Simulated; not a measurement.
**Run report: Sn₄HO, geometry relaxation (part 1 of 2)**

Sn₄HO (slab, 6 atoms in the cell), computed with DFT PBEsol, scalar-relativistic, plane waves, PAW, no spin polarisation.

The structure derives from an entry of the Crystallography Open Database. The input holds or restrains some coordinates. It belongs to a series of runs on one base structure; here: OH put at a bridge Sn-Sn site.

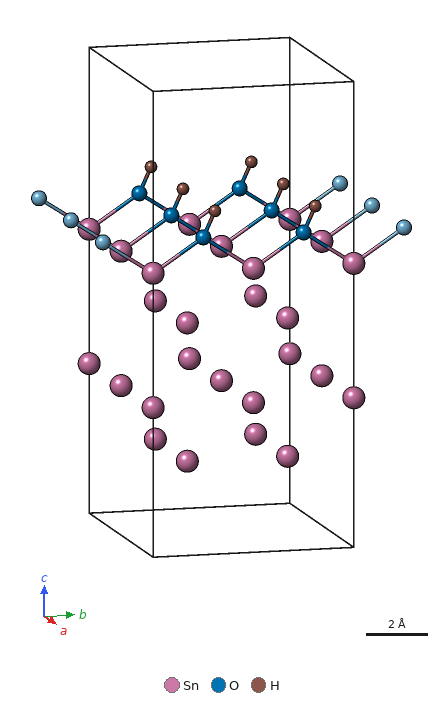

Figure 1. The input geometry (ball-and-stick view of the 2 × 2 repeat of the cell, with the vacuum cut short, seen slightly off an axis; neighbours outside the cell are drawn fainter). An atom can appear more than once, as a periodic image.

### Input
```yaml
crystal:
  lattice:
    - [3.4135078666, 0.0, 0.0]
    - [0.3483379104, 3.3956879502, 0.0]
    - [0.0, 0.0, 26.7417357796]
  atoms:
    - { symbol: Sn, position: [0.5, 0.5, 0.3178552084] }
    - { symbol: Sn, position: [0.0, 0.0, 0.4033861283] }
    - { symbol: Sn, position: [0.5, 0.5, 0.494334095] }
    - { symbol: Sn, position: [0.0, 0.0, 0.5748435398] }
    - { symbol: O, position: [0.0, 0.5, 0.6174735325] }
    - { symbol: H, position: [-0.0044962144, 0.617554941, 0.6503808952] }
basis:
  ecutwfc: 420
kpoints:
  mp_grid: { grid: [9, 9, 1] }
hamiltonian:
  xc: pbesol
scf:
  occupations: { method: gaussian, width: 0.1 }
output:
  forces: true
  eigenvalues: true
  write_density: true
  write_potential: true
  elf: true
  volumetric_format: npy
relax:
  adjacent_minimum: "off"
  f_tol: 0.03
  max_steps: 70
  constraints: [{ sites: [0, 1] }]
efield:
  axis: 3
  dipole_correction: true
  ramp_width: 0.04
```

Machine: 2 threads of Arm Neoverse V2, 24 GiB of memory available, shared host.

Command:
```bash
dft run input.yaml --threads 2 --pin off --max-ram 5120MiB --backend cpu --events-out ev --progress --plain --runs-dir out
```

### Output
```
Engine: dft, aarch64-unknown-linux-gnu
Pseudopotentials: kind: paw
Pseudopotential: Sn, paw, valence charge 14, recommended cutoff 420 eV (normal), Sn.paw
Pseudopotential: O, paw, valence charge 6, recommended cutoff 420 eV (normal), O.paw
Pseudopotential: H, paw, valence charge 1, recommended cutoff 420 eV (normal), H.paw
Functional definition: PBEsol
  exchange = pbesol_x
  correlation = pbesol_c
Crystal: 6 atoms, lattice volume = 309.969 Å³
Basis set: ecut = 420 eV, 6107 PW (Γ), exchange–correlation on 48×48×360 points (8 copies of the dense FFT grid, shifted against one another)
Bands: 38, of which v1, the nominal top of the filled ones, is band 32 counted from 1 (31 counted from 0)
Symmetry: 1 space group operations
Space group: P1 (ITA 1), of the structure as read, at distance tolerance 6.8e-5 Å
k-points: 41 of 81 (time reversal used)
Non-local potential: Sn, projectors of the file, l = 0: 2, l = 1: 2, l = 2: 2, l = 3: 2
Non-local potential: O, projectors of the file, l = 0: 2, l = 1: 2, l = 2: 1
Non-local potential: H, projectors of the file, l = 0: 2, l = 1: 1
PAW form: soft (Blöchl's): semilocal exchange-correlation on the pseudo side does not see the compensation charge
PAW frozen core: Sn, regenerated for the run's functional, and the local potential with it (the file was generated under x = pbe(κ = 0.804, μ = 0.2195149727645171), c = pbe(β = 0.06672455060314922))
PAW frozen core: O, regenerated for the run's functional, and the local potential with it (the file was generated under x = pbe(κ = 0.804, μ = 0.2195149727645171), c = pbe(β = 0.06672455060314922))
PAW one-centre angular grid: Sn, 590 points (default); XC on 64 Gauss nodes
PAW one-centre angular grid: O, 110 points (default); XC on 64 Gauss nodes
PAW one-centre angular grid: H, 110 points (default); XC on 64 Gauss nodes
Initial density: superposition of atomic densities (neutral atoms: chi_scale 0, normalization atom), corrected by the library's trained network
Initial wavefunctions: pseudopotential atomic-orbital guess
Functional: x = pbesol(κ = 0.804, μ = 0.12345679012345678), c = pbesol(β = 0.046)
SCF iter   1: F=—  HF=-24373.919635 eV  |F-HF|=—  |Δ(HF+E_count)|=         —  Δρ=4.72e-3  dr2=1.80e-1  ethr=1.77e-3  p=0.121 e·Å  D=7.06e-2 V/Å  ΔV_dip=-1.89 eV  dr2_dipole=4.39e-2  V_vac-E_F(+/−)=2.39/4.28 eV  ⟨swp⟩=7.8  Hψ=7479  notcnv=0
efield: sawtooth ramp at fractional position 0.9641 (placed from the atoms, in the widest stretch of the axis that holds none; the zero of the levels goes with the place), width 0.0400; the density the first Hamiltonian is built on has a dipole p = 0.121 e·Å; the dipole correction subtracts the counter field D = 7.06e-2 V/Å, which shifts the + side's vacuum level by -1.89 eV against the − side's; the planar-averaged density in the ramp window peaks in size at 5.5e-6 e/Å³
preconditioner: auto → LDOS  [metal: Δε(μ)=0.008 eV  Ē_g=18.239 eV  σ=0.100 eV  W_gap=0.05  n_scr=52 (ndim 8)  ℏωp=16.7 eV  f_vac=0.571  D(μ)=2.88/eV (n_scr^D=10)  β→1.0]
SCF iter   2: F=—  HF=-24373.905066 eV  |F-HF|=—  |Δ(HF+E_count)|=   1.46e-2  Δρ=2.28e-3  dr2=1.79e-2  ethr=2.86e-4  p=0.121 e·Å  D=7.05e-2 V/Å  ΔV_dip=-1.89 eV  dr2_dipole=3.49e-4  V_vac-E_F(+/−)=2.32/4.21 eV  ⟨swp⟩=2.0  Hψ=3156  notcnv=0  defer=57
SCF iter   3: F=—  HF=-24373.903091 eV  |F-HF|=—  |Δ(HF+E_count)|=   1.97e-3  Δρ=9.40e-4  dr2=3.87e-3  ethr=2.84e-5  p=0.125 e·Å  D=7.31e-2 V/Å  ΔV_dip=-1.95 eV  dr2_dipole=7.53e-4  V_vac-E_F(+/−)=2.21/4.17 eV  ⟨swp⟩=2.2  Hψ=2984  notcnv=0  defer=57
SCF iter   4: F=—  HF=-24373.902268 eV  |F-HF|=—  |Δ(HF+E_count)|=   8.23e-4  Δρ=2.12e-4  dr2=3.07e-4  ethr=6.15e-6  p=0.126 e·Å  D=7.36e-2 V/Å  ΔV_dip=-1.97 eV  dr2_dipole=2.68e-5  V_vac-E_F(+/−)=2.18/4.15 eV  ⟨swp⟩=2.0  Hψ=2810  notcnv=0  defer=54
iter 5 did not close the SCF: its close was put off for the readings that it lacked (scf_convergence_deferred on its scf_iter line)
SCF iter   5: F=-24373.902250 eV  HF=-24373.902255 eV  |F-HF|=4.78e-6  |Δ(HF+E_count)|=   1.36e-5  Δρ=4.83e-5  dr2=2.14e-5  ethr=4.88e-7  p=0.127 e·Å  D=7.42e-2 V/Å  ΔV_dip=-1.98 eV  dr2_dipole=5.15e-7  V_vac-E_F(+/−)=2.16/4.15 eV  ⟨swp⟩=2.0  Hψ=2779  notcnv=0  defer=53
SCF iter   6: F=-24373.902254 eV  HF=-24373.902256 eV  |F-HF|=2.11e-6  |Δ(HF+E_count)|=   1.35e-6  Δρ=1.69e-5  dr2=3.77e-6  ethr=3.40e-8  p=0.128 e·Å  D=7.45e-2 V/Å  ΔV_dip=-1.99 eV  dr2_dipole=1.04e-6  V_vac-E_F(+/−)=2.15/4.14 eV  ⟨swp⟩=18.1  Hψ=15441  notcnv=0
SCF 1 converged in 6 iterations: F = -24373.902254 eV  dr2 = 3.77e-6
  greatest PAW one-centre occupation: 0.993 electrons in one spin orbital (limit 2), on the Sn atom at site 3 (counted from 0), in its partial waves of l = 2
relax step   1: F+E_penalty+E_count = -24373.90225400 eV  Δ(F+E_penalty+E_count) = +0.000e0 eV  max|allowed force component| = 2.610e0 eV/Å  Δτ_max = 0.0000 Å  (6 SCF iters, dr2 threshold 2.25e-5 eV, accepted)
Initial density: handed on by an earlier stage of this run
Initial wavefunctions: those handed on with the density
iter 1 solved again at ethr=6.66e-4 eV; its pass at ethr=3.10e-3 eV (dr2=4.19e-1 eV) is discarded
SCF iter   1: F=—  HF=-24374.471919 eV  |F-HF|=—  |Δ(HF+E_count)|=         —  Δρ=1.21e-2  dr2=4.41e-1  ethr=6.66e-4  p=0.128 e·Å  D=7.45e-2 V/Å  ΔV_dip=-1.99 eV  dr2_dipole=1.30e-1  V_vac-E_F(+/−)=2.20/4.19 eV  ⟨swp⟩=1.7  Hψ=6966  notcnv=0  defer=56
efield: sawtooth ramp at fractional position 0.9641 (handed on by an earlier solve), width 0.0400; the density the first Hamiltonian is built on has a dipole p = 0.128 e·Å; the dipole correction subtracts the counter field D = 7.45e-2 V/Å, which shifts the + side's vacuum level by -1.99 eV against the − side's; the planar-averaged density in the ramp window peaks in size at 7.2e-7 e/Å³
preconditioner: auto → LDOS  [metal: Δε(μ)=0.006 eV  Ē_g=18.162 eV  σ=0.100 eV  W_gap=0.04  n_scr=52 (ndim 8)  ℏωp=16.7 eV  f_vac=0.566  D(μ)=3.21/eV (n_scr^D=10)  β→1.0]
SCF iter   2: F=—  HF=-24374.421051 eV  |F-HF|=—  |Δ(HF+E_count)|=   5.09e-2  Δρ=4.07e-3  dr2=5.57e-2  ethr=6.66e-4  p=0.121 e·Å  D=7.05e-2 V/Å  ΔV_dip=-1.89 eV  dr2_dipole=3.40e-3  V_vac-E_F(+/−)=2.26/4.15 eV  ⟨swp⟩=2.3  Hψ=2204  notcnv=0  defer=56
SCF iter   3: F=—  HF=-24374.411078 eV  |F-HF|=—  |Δ(HF+E_count)|=   9.97e-3  Δρ=1.20e-3  dr2=6.53e-3  ethr=8.84e-5  p=0.128 e·Å  D=7.47e-2 V/Å  ΔV_dip=-2.00 eV  dr2_dipole=1.51e-3  V_vac-E_F(+/−)=2.13/4.13 eV  ⟨swp⟩=2.0  Hψ=2491  notcnv=0  defer=57
SCF iter   4: F=—  HF=-24374.410687 eV  |F-HF|=—  |Δ(HF+E_count)|=   3.90e-4  Δρ=4.72e-4  dr2=9.02e-4  ethr=1.04e-5  p=0.127 e·Å  D=7.43e-2 V/Å  ΔV_dip=-1.99 eV  dr2_dipole=2.09e-4  V_vac-E_F(+/−)=2.13/4.12 eV  ⟨swp⟩=2.1  Hψ=2745  notcnv=0  defer=57
SCF iter   5: F=—  HF=-24374.410548 eV  |F-HF|=—  |Δ(HF+E_count)|=   1.40e-4  Δρ=1.14e-4  dr2=1.39e-4  ethr=1.43e-6  p=0.127 e·Å  D=7.42e-2 V/Å  ΔV_dip=-1.99 eV  dr2_dipole=4.31e-5  V_vac-E_F(+/−)=2.13/4.11 eV  ⟨swp⟩=2.0  Hψ=2622  notcnv=0  defer=57
SCF iter   6: F=-24374.410517 eV  HF=-24374.410531 eV  |F-HF|=1.34e-5  |Δ(HF+E_count)|=   1.70e-5  Δρ=2.28e-5  dr2=1.23e-5  ethr=1.59e-7  p=0.127 e·Å  D=7.41e-2 V/Å  ΔV_dip=-1.98 eV  dr2_dipole=4.83e-6  V_vac-E_F(+/−)=2.13/4.11 eV  ⟨swp⟩=19.0  Hψ=17115  notcnv=0
SCF 2 converged in 6 iterations: F = -24374.410517 eV  dr2 = 1.23e-5
[... from here on the iterations of each SCF are left out, up to the last one ...]
relax step   2: F+E_penalty+E_count = -24374.41051716 eV  Δ(F+E_penalty+E_count) = -5.083e-1 eV  max|allowed force component| = 1.154e0 eV/Å  Δτ_max = 0.1945 Å  (6 SCF iters, dr2 threshold 1.00e-4 eV, accepted)
efield: sawtooth ramp at fractional position 0.9641 (handed on by an earlier solve), width 0.0400; the density the first Hamiltonian is built on has a dipole p = 0.127 e·Å; the dipole correction subtracts the counter field D = 7.41e-2 V/Å, which shifts the + side's vacuum level by -1.98 eV against the − side's; the planar-averaged density in the ramp window peaks in size at 7.9e-7 e/Å³
preconditioner: auto → LDOS  [metal: Δε(μ)=0.007 eV  Ē_g=18.105 eV  σ=0.100 eV  W_gap=0.04  n_scr=52 (ndim 8)  ℏωp=16.7 eV  f_vac=0.564  D(μ)=3.10/eV (n_scr^D=10)  β→1.0]
SCF 3 converged in 5 iterations: F = -24374.511717 eV  dr2 = 5.69e-5
relax step   3: F+E_penalty+E_count = -24374.51171741 eV  Δ(F+E_penalty+E_count) = -1.012e-1 eV  max|allowed force component| = 5.166e-1 eV/Å  Δτ_max = 0.1935 Å  (5 SCF iters, dr2 threshold 8.32e-5 eV, accepted)
efield: sawtooth ramp at fractional position 0.9641 (handed on by an earlier solve), width 0.0400; the density the first Hamiltonian is built on has a dipole p = 0.112 e·Å; the dipole correction subtracts the counter field D = 6.53e-2 V/Å, which shifts the + side's vacuum level by -1.75 eV against the − side's; the planar-averaged density in the ramp window peaks in size at 1.0e-6 e/Å³
preconditioner: auto → LDOS  [metal: Δε(μ)=0.017 eV  Ē_g=18.132 eV  σ=0.100 eV  W_gap=0.09  n_scr=52 (ndim 8)  ℏωp=16.7 eV  f_vac=0.557  D(μ)=3.21/eV (n_scr^D=10)  β→1.0]
SCF 4 converged in 5 iterations: F = -24374.546945 eV  dr2 = 2.42e-5
relax step   4: F+E_penalty+E_count = -24374.54694490 eV  Δ(F+E_penalty+E_count) = -3.523e-2 eV  max|allowed force component| = 3.874e-1 eV/Å  Δτ_max = 0.2000 Å  (5 SCF iters, dr2 threshold 5.22e-5 eV, accepted)
efield: sawtooth ramp at fractional position 0.9641 (handed on by an earlier solve), width 0.0400; the density the first Hamiltonian is built on has a dipole p = 0.116 e·Å; the dipole correction subtracts the counter field D = 6.76e-2 V/Å, which shifts the + side's vacuum level by -1.81 eV against the − side's; the planar-averaged density in the ramp window peaks in size at 7.3e-7 e/Å³
preconditioner: auto → LDOS  [metal: Δε(μ)=0.022 eV  Ē_g=18.059 eV  σ=0.100 eV  W_gap=0.12  n_scr=52 (ndim 8)  ℏωp=16.7 eV  f_vac=0.554  D(μ)=3.31/eV (n_scr^D=10)  β→1.0]
SCF 5 converged in 5 iterations: F = -24374.556184 eV  dr2 = 7.35e-6
relax step   5: F+E_penalty+E_count = -24374.55618378 eV  Δ(F+E_penalty+E_count) = -9.239e-3 eV  max|allowed force component| = 1.721e0 eV/Å  Δτ_max = 0.1949 Å  (5 SCF iters, dr2 threshold 3.01e-5 eV, accepted)
efield: sawtooth ramp at fractional position 0.9641 (handed on by an earlier solve), width 0.0400; the density the first Hamiltonian is built on has a dipole p = 0.106 e·Å; the dipole correction subtracts the counter field D = 6.17e-2 V/Å, which shifts the + side's vacuum level by -1.65 eV against the − side's; the planar-averaged density in the ramp window peaks in size at 9.2e-7 e/Å³
preconditioner: auto → LDOS  [metal: Δε(μ)=0.018 eV  Ē_g=18.097 eV  σ=0.100 eV  W_gap=0.10  n_scr=52 (ndim 8)  ℏωp=16.7 eV  f_vac=0.555  D(μ)=3.30/eV (n_scr^D=10)  β→1.0]
SCF 6 converged in 5 iterations: F = -24374.663575 eV  dr2 = 4.53e-5
relax step   6: F+E_penalty+E_count = -24374.66357456 eV  Δ(F+E_penalty+E_count) = -1.074e-1 eV  max|allowed force component| = 6.038e-1 eV/Å  Δτ_max = 0.2000 Å  (5 SCF iters, dr2 threshold 1.00e-4 eV, accepted)
efield: sawtooth ramp at fractional position 0.9641 (handed on by an earlier solve), width 0.0400; the density the first Hamiltonian is built on has a dipole p = 0.055 e·Å; the dipole correction subtracts the counter field D = 3.19e-2 V/Å, which shifts the + side's vacuum level by -0.85 eV against the − side's; the planar-averaged density in the ramp window peaks in size at 1.5e-6 e/Å³
preconditioner: auto → LDOS  [metal: Δε(μ)=0.002 eV  Ē_g=18.185 eV  σ=0.100 eV  W_gap=0.01  n_scr=52 (ndim 8)  ℏωp=16.7 eV  f_vac=0.557  D(μ)=3.58/eV (n_scr^D=12)  β→1.0]
SCF 7 converged in 5 iterations: F = -24374.713087 eV  dr2 = 5.84e-6
relax step   7: F+E_penalty+E_count = -24374.71308742 eV  Δ(F+E_penalty+E_count) = -4.951e-2 eV  max|allowed force component| = 4.120e-1 eV/Å  Δτ_max = 0.2000 Å  (5 SCF iters, dr2 threshold 4.49e-5 eV, accepted)
efield: sawtooth ramp at fractional position 0.9641 (handed on by an earlier solve), width 0.0400; the density the first Hamiltonian is built on has a dipole p = 0.036 e·Å; the dipole correction subtracts the counter field D = 2.11e-2 V/Å, which shifts the + side's vacuum level by -0.56 eV against the − side's; the planar-averaged density in the ramp window peaks in size at 1.4e-6 e/Å³
preconditioner: auto → LDOS  [metal: Δε(μ)=0.014 eV  Ē_g=18.225 eV  σ=0.100 eV  W_gap=0.08  n_scr=52 (ndim 8)  ℏωp=16.7 eV  f_vac=0.559  D(μ)=3.43/eV (n_scr^D=12)  β→1.0]
SCF 8 converged in 5 iterations: F = -24374.729822 eV  dr2 = 3.34e-6
relax step   8: F+E_penalty+E_count = -24374.72982216 eV  Δ(F+E_penalty+E_count) = -1.673e-2 eV  max|allowed force component| = 8.330e-2 eV/Å  Δτ_max = 0.2000 Å  (5 SCF iters, dr2 threshold 2.09e-5 eV, accepted)
efield: sawtooth ramp at fractional position 0.9641 (handed on by an earlier solve), width 0.0400; the density the first Hamiltonian is built on has a dipole p = 0.014 e·Å; the dipole correction subtracts the counter field D = 7.96e-3 V/Å, which shifts the + side's vacuum level by -0.21 eV against the − side's; the planar-averaged density in the ramp window peaks in size at 1.9e-6 e/Å³
preconditioner: auto → LDOS  [metal: Δε(μ)=0.012 eV  Ē_g=18.240 eV  σ=0.100 eV  W_gap=0.07  n_scr=52 (ndim 8)  ℏωp=16.7 eV  f_vac=0.559  D(μ)=3.39/eV (n_scr^D=10)  β→1.0]
SCF 9 converged in 9 iterations: F = -24374.731779 eV  dr2 = 2.59e-10
relax step   9: F+E_penalty+E_count = -24374.73177922 eV  Δ(F+E_penalty+E_count) = -1.957e-3 eV  max|allowed force component| = 4.941e-2 eV/Å  Δτ_max = 0.0658 Å  (9 SCF iters, accepted)
SCF iter   1: F=—  HF=-24374.732593 eV  |F-HF|=—  |Δ(HF+E_count)|=         —  Δρ=9.49e-4  dr2=1.43e-3  ethr=4.29e-5  p=0.013 e·Å  D=7.53e-3 V/Å  ΔV_dip=-0.20 eV  dr2_dipole=1.63e-5  V_vac-E_F(+/−)=3.89/4.09 eV  ⟨swp⟩=2.3  Hψ=3731  notcnv=0  defer=63
efield: sawtooth ramp at fractional position 0.9641 (handed on by an earlier solve), width 0.0400; the density the first Hamiltonian is built on has a dipole p = 0.013 e·Å; the dipole correction subtracts the counter field D = 7.53e-3 V/Å, which shifts the + side's vacuum level by -0.20 eV against the − side's; the planar-averaged density in the ramp window peaks in size at 2.2e-6 e/Å³
preconditioner: auto → LDOS  [metal: Δε(μ)=0.017 eV  Ē_g=18.245 eV  σ=0.100 eV  W_gap=0.09  n_scr=52 (ndim 8)  ℏωp=16.7 eV  f_vac=0.559  D(μ)=3.35/eV (n_scr^D=10)  β→1.0]
SCF iter   2: F=—  HF=-24374.732463 eV  |F-HF|=—  |Δ(HF+E_count)|=   1.30e-4  Δρ=2.77e-4  dr2=2.08e-4  ethr=2.26e-6  p=0.013 e·Å  D=7.50e-3 V/Å  ΔV_dip=-0.20 eV  dr2_dipole=1.01e-7  V_vac-E_F(+/−)=3.89/4.10 eV  ⟨swp⟩=2.8  Hψ=2740  notcnv=0  defer=63
SCF iter   3: F=—  HF=-24374.732402 eV  |F-HF|=—  |Δ(HF+E_count)|=   6.09e-5  Δρ=7.63e-5  dr2=1.80e-5  ethr=3.31e-7  p=0.013 e·Å  D=7.36e-3 V/Å  ΔV_dip=-0.20 eV  dr2_dipole=6.13e-8  V_vac-E_F(+/−)=3.90/4.09 eV  ⟨swp⟩=2.7  Hψ=2838  notcnv=0  defer=63
SCF iter   4: F=—  HF=-24374.732406 eV  |F-HF|=—  |Δ(HF+E_count)|=   4.18e-6  Δρ=1.69e-5  dr2=7.30e-7  ethr=2.86e-8  p=0.013 e·Å  D=7.32e-3 V/Å  ΔV_dip=-0.20 eV  dr2_dipole=3.99e-9  V_vac-E_F(+/−)=3.90/4.09 eV  ⟨swp⟩=2.3  Hψ=2818  notcnv=0  defer=63
iter 5 did not close the SCF: its close was put off until two iterations running show no level that it waits for move by more than its bar (scf_convergence_deferred on its scf_iter line)
SCF iter   5: F=-24374.732406 eV  HF=-24374.732406 eV  |F-HF|=8.97e-8  |Δ(HF+E_count)|=   6.61e-8  Δρ=3.51e-6  dr2=5.95e-8  ethr=1.59e-10  p=0.013 e·Å  D=7.32e-3 V/Å  ΔV_dip=-0.20 eV  dr2_dipole=4.22e-10  V_vac-E_F(+/−)=3.90/4.09 eV  ⟨swp⟩=18.3  Hψ=13806  notcnv=0
iter 6 did not close the SCF: its close was put off until two iterations running show no level that it waits for move by more than its bar (scf_convergence_deferred on its scf_iter line)
SCF iter   6: F=-24374.732406 eV  HF=-24374.732406 eV  |F-HF|=8.17e-9  |Δ(HF+E_count)|=   1.08e-7  Δρ=1.04e-6  dr2=4.46e-9  ethr=9.44e-11  p=0.013 e·Å  D=7.31e-3 V/Å  ΔV_dip=-0.20 eV  dr2_dipole=2.75e-11  V_vac-E_F(+/−)=3.90/4.09 eV  ⟨swp⟩=9.5  Hψ=11162  notcnv=0
SCF iter   7: F=-24374.732406 eV  HF=-24374.732406 eV  |F-HF|=1.46e-11  |Δ(HF+E_count)|=   9.62e-9  Δρ=3.66e-7  dr2=9.03e-10  ethr=7.08e-12  p=0.013 e·Å  D=7.31e-3 V/Å  ΔV_dip=-0.20 eV  dr2_dipole=5.48e-11  V_vac-E_F(+/−)=3.90/4.09 eV  ⟨swp⟩=8.0  Hψ=10129  notcnv=0
SCF 10 converged in 7 iterations: F = -24374.732406 eV  dr2 = 9.03e-10
relax step  10: F+E_penalty+E_count = -24374.73240630 eV  Δ(F+E_penalty+E_count) = -6.271e-4 eV  max|allowed force component| = 2.196e-2 eV/Å  Δτ_max = 0.0251 Å  (7 SCF iters, accepted)
```

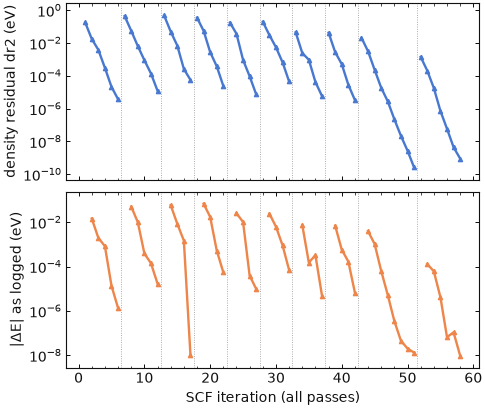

Figure 2. Convergence of the self-consistent field: density residual dr2 and size of the energy change against the SCF iteration. The dotted lines part the SCF passes of the relaxation: geometry steps, rejected trials and re-solves on a re-selected basis. The 10 passes take 5 to 9 iterations each, 58 in all.

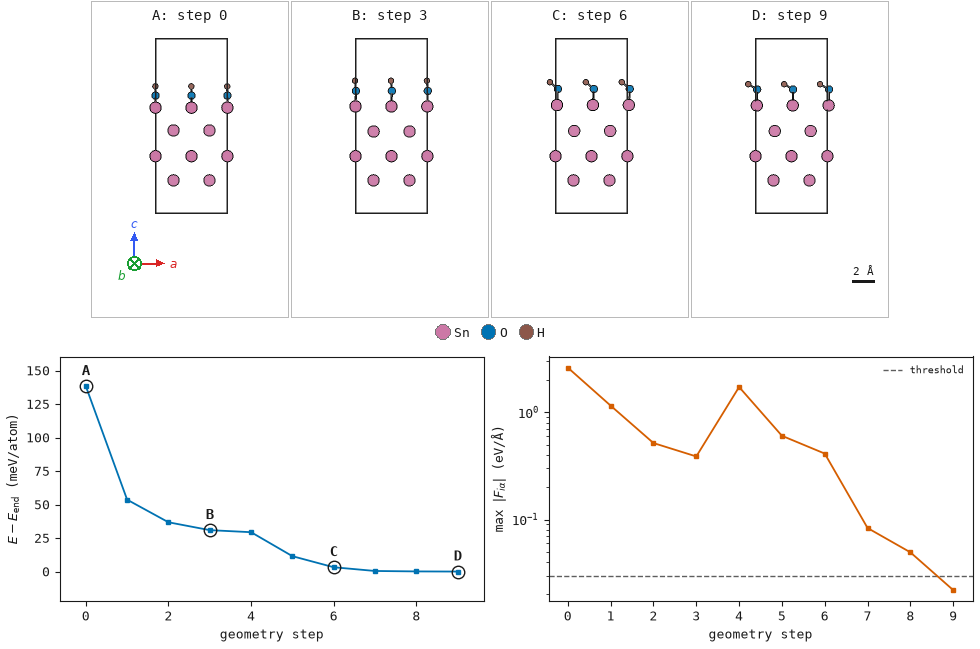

Figure 3. Frames of the restrained relaxation (ball-and-stick view of the 2 × 1 repeat of the cell, with the vacuum cut short, along the b axis) above the curves, on which the letters mark them (the first geometry is step 0 here and step 1 in the log).

Time and hardware: the PBEsol relaxation behind this (6 atoms in its input) took 3.9 min of wall time on 2 threads of Arm Neoverse V2. The machine was shared, and the program was a development build.
